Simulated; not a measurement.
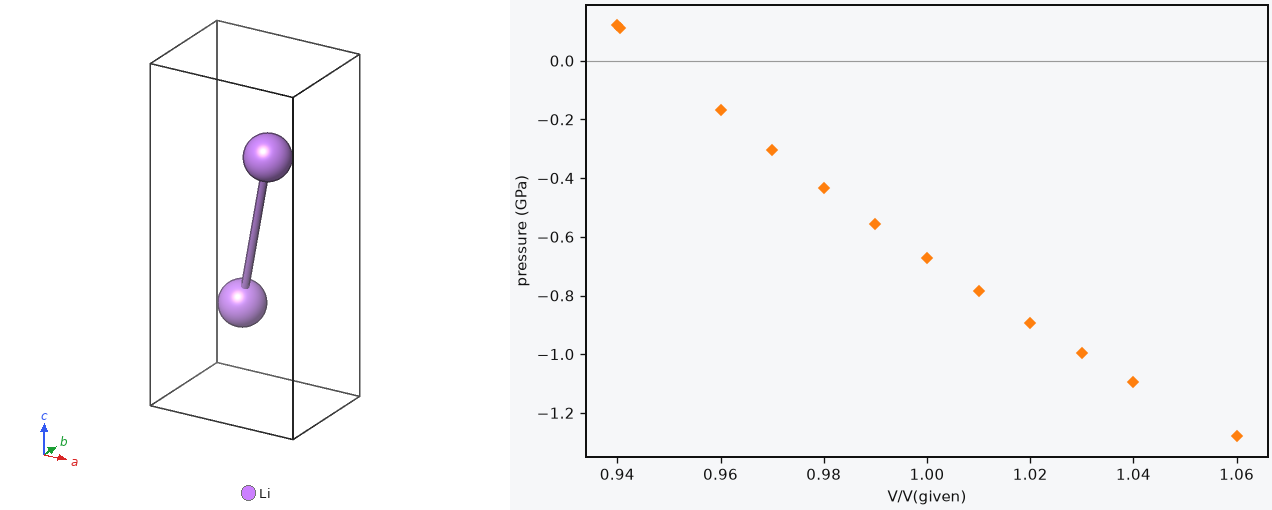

**Figure.** Pressure against V/V(given) for Li, space group P6_3/mmc (No. 194). The conventional cell is drawn beside the plot.

V(given) is 21.34 Å³/atom.

The pressure falls from 0.121 GPa at V/V(given) 0.9400 to −1.279 GPa at 1.0600, and changes sign near 0.948. The volume at zero pressure from a fit of the pressures is 20.2 Å³/atom. The bulk modulus from that fit is 13.8 GPa.

How it was computed, with an electronic-structure code: periodic Kohn-Sham DFT of a crystal at fixed atoms, scaled to the stated factor times the given cell; pressure positive in compression. Level: PBE.

method frozen-core PAW; relativity scalar; k mesh 15×15×8; occupations Fermi–Dirac; smearing width 0.08 eV; wave cutoff 420 eV; PAW set soft_2.

Cell as given: a = 3.111 Å, b = 3.111 Å, c = 5.093 Å, α = 90.00°, β = 90.00°, γ = 120.00°; 2 atoms.

Keep in mind: the atomic fractions, and in a volume scan the shape, are frozen while scaling, which makes layered, chain and framework solids too stiff.

Timing: 12 timed runs behind this (inputs of 2 atoms) needed 2 to 65 s of wall time each (median 2.5 s), on one thread of Arm Neoverse V2. The hosts were shared with other jobs. The program was a development build.
